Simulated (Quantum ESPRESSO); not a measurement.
# A series of single points on Hg

System: Hg (I4/mmm, 1 atom in the cell).
Method: Kohn-Sham DFT of a periodic cell, PBE, SSSP 1.3 efficiency PBE, no spin polarisation (Quantum ESPRESSO 7.5).

The 7 runs differ only in the geometry, by an even scaling of the cell at fixed fractional positions. The structure derives from a Materials Project entry.

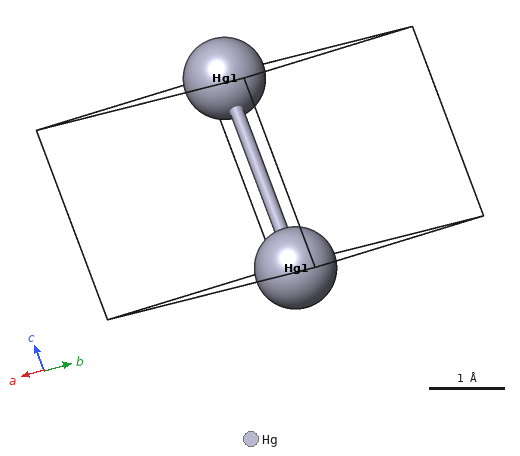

Figure 1. The structure of run 4 (ball-and-stick view of the cell of the calculation, seen at an oblique angle; atoms are numbered from 1 in the order of the input).

## Input of run 4
```
&CONTROL
  calculation = 'scf'
  prefix = 'pwscf'
  outdir = './tmp'
  pseudo_dir = './pseudo'
  tprnfor = .true.
  tstress = .true.
  disk_io = 'low'
/
&SYSTEM
  ibrav = 0
  nat = 1
  ntyp = 1
  ecutwfc = 60
  nbnd = 16
  occupations = 'smearing'
  smearing = 'fd'
  degauss = 0.00367493
/
&ELECTRONS
  conv_thr = 2d-10
  electron_maxstep = 120
  mixing_beta = 0.5
/
ATOMIC_SPECIES
Hg   200.5920 Hg_ONCV_PBE-1.0.oncvpsp.upf
CELL_PARAMETERS angstrom
  -1.8767364354    1.8767364354    1.9168448550
   1.8767364354   -1.8767364354    1.9168448550
   1.8767364354    1.8767364354   -1.9168448550
ATOMIC_POSITIONS crystal
Hg     0.5000000000    0.5000000000    0.0000000000
K_POINTS automatic
10 10 10 0 0 0
```

## File pp_density.in of run 4
```
&INPUTPP
  prefix = 'pwscf'
  outdir = './tmp'
  filplot = 'density.dat'
  plot_num = 0
/
&PLOT
  nfile = 1
  filepp(1) = 'density.dat'
  iflag = 3
  output_format = 6
  fileout = 'density.cube'
/
```

## File pp_potential.in of run 4
```
&INPUTPP
  prefix = 'pwscf'
  outdir = './tmp'
  filplot = 'potential.dat'
  plot_num = 11
/
&PLOT
  nfile = 1
  filepp(1) = 'potential.dat'
  iflag = 3
  output_format = 6
  fileout = 'potential.cube'
/
```

## File pp_elf.in of run 4
```
&INPUTPP
  prefix = 'pwscf'
  outdir = './tmp'
  filplot = 'elf.dat'
  plot_num = 8
/
&PLOT
  nfile = 1
  filepp(1) = 'elf.dat'
  iflag = 3
  output_format = 6
  fileout = 'elf.cube'
/
```

Command:
```bash
OMP_NUM_THREADS=1 pw.x -in pw.in > pw.out
OMP_NUM_THREADS=1 pp.x -in pp_density.in > pp_density.out
OMP_NUM_THREADS=1 pp.x -in pp_potential.in > pp_potential.out
OMP_NUM_THREADS=1 pp.x -in pp_elf.in > pp_elf.out
```

Lattice vectors (Å) and fractional positions of run 4:
```
  -1.876736    1.876736    1.916845
   1.876736   -1.876736    1.916845
   1.876736    1.876736   -1.916845
Hg  0.500000  0.500000  0.000000
```

Run 3 has the same physical settings and fractional positions; its lattice vectors (Å) are:
```
  -1.864141    1.864141    1.903980
   1.864141   -1.864141    1.903980
   1.864141    1.864141   -1.903980
```

## Results, with one run withheld

```tsv
run	volume per atom (Å³)	free energy per atom, from the lowest run given (meV)	pressure (GPa)
1	25.385	26.04	2.48
2	25.925	18.36	1.93
3	26.465	?	?
4	27.006	7.53	1.15
5	27.546	3.91	0.81
6	28.086	1.42	0.48
7	28.626	0.00	0.20
```

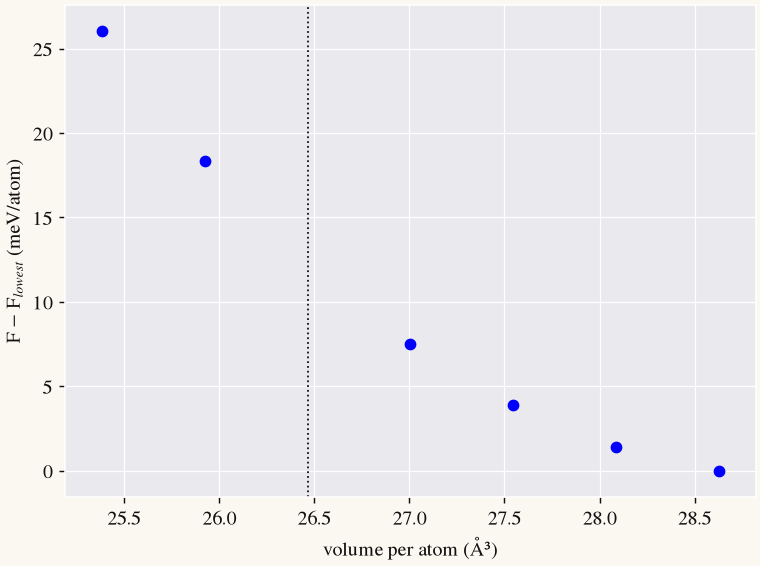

Figure 2. Free energy per atom of the runs given; the dotted line marks run 3.

Fit the runs given and predict run 3.

A cubic polynomial in V^(−2/3) (the Birch–Murnaghan form), fitted to the 6 runs given, misses them by at most 0.05 meV per atom. With x = V^(−2/3) − 0.11096 Å⁻², it reads F = 7.1081 + 2734.6 x + 2.4524e+05 x² + 5.654e+05 x³ (meV per atom). At run 3 it gives 12.27 meV per atom, and the run itself gives 12.30. The slope of the fit gives a pressure −dF/dV of 1.61 GPa there, and the run prints 1.51 GPa. The two needn't agree exactly: the fit is approximate, and the printed stress carries an error of its own. The fit has no minimum inside this range.

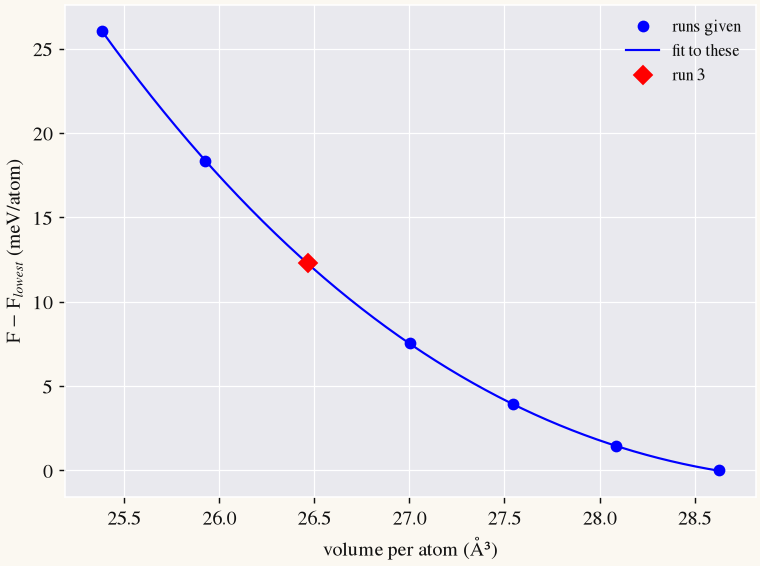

Figure 3. The fit and the withheld run.

## Some lines of the output (run 3)
```
[...]
     number of k points=   102  Fermi-Dirac smearing, width (Ry)=  0.0037
     total energy              =    -310.13936496 Ry
     total energy              =    -310.14053614 Ry
     total energy              =    -310.14057461 Ry
     total energy              =    -310.14058141 Ry
     total energy              =    -310.14058054 Ry
     total energy              =    -310.14058259 Ry
     total energy              =    -310.14058264 Ry
     total energy              =    -310.14058265 Ry
     the Fermi energy is    12.6655 ev
!    total energy              =    -310.14058265 Ry
     The total energy is F=E-TS. E is the sum of the following terms:
     Computing stress (Cartesian axis) and pressure
          total   stress  (Ry/bohr**3)                   (kbar)     P=       15.11
```

Notes: Spin–orbit coupling is left out, which matters for Hg.

Run times: 7 timed runs behind this (PBE single point) took 23 to 29 s of wall time each (median 26 s), on one thread of Intel Xeon Platinum 8488C (Sapphire Rapids). The hosts were shared, so the times are rough.
